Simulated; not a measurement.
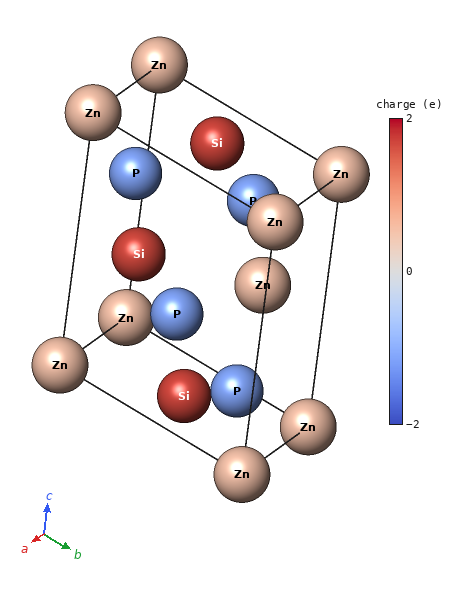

Structure drawing (spheres-only), viewed slightly off an axis. One cell (the run's own, in a reduced setting) is framed, with atoms on its boundary repeated. The atoms of this ZnSiP₂ cell are coloured by their Bader charge.

The calculation used DFT LDA, scalar-relativistic, plane waves, PAW, with a 420 eV plane-wave basis, k-points about 0.21 Å⁻¹ apart, Gaussian smearing of 0.02 eV, no spin polarisation.

Question: Which atoms are positive and which negative?

Answer: Most positive: Si; most negative: P. Charges: about Zn +0.5 e; Si +1.7 e; P -1.1 e.

The structure comes from a structure listed in the Materials Project. Earlier steps of the study may have refined or changed the cell and positions. It was run through an electronic-structure code as a DFT input.

At this level of theory the cell isn't at rest (stretched, at -5 GPa), so its distances can differ from those at equilibrium, the more so the softer the solid.

The LDA single point behind this (8 atoms in its input) took 2.7 min of wall time on 2 threads of Arm Neoverse V1, with a peak memory of 0.91 GiB. The host was shared, and the program was a development build.
